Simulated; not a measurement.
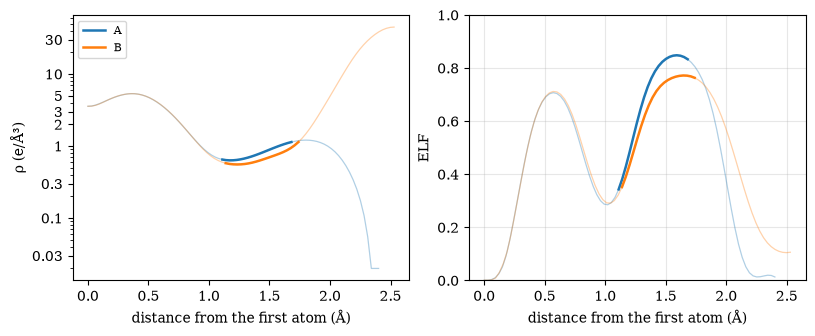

The picture shows: W14SeS27 (cell charge +1, with a compensating background) (cell with a defect). Valence electron density and electron localisation function along straight lines between neighbouring atoms. Thin, pale parts lie inside the atomic spheres.

Spin-polarised.

All numbers below come from DFT PBE+D3(BJ), scalar-relativistic, plane waves, PAW.

Core electrons are frozen (PAW), and the valence fields are smoothed inside the atomic spheres.

**Which curve belongs to which contact (W–S and W–Se)? The first atom named is at distance zero.**

Curve A: W–S (2.40 Å): ρ is about 0.63 e/Å³ halfway; the ELF peaks at about 0.85 in the valence shell of S, 0.8 Å from its nucleus, and is about 0.50 at the midpoint. Curve B: W–Se (2.53 Å): the density is about 0.56 e/Å³ at the midpoint; the ELF is about 0.55 at the midpoint.

Run time: the PBE+D3(BJ) relaxation behind this (42 atoms in its input) took 2.3 min of wall time on 4 threads of Arm Neoverse V2, with a peak memory of 3.5 GiB. The host was shared, and the program was a development build.
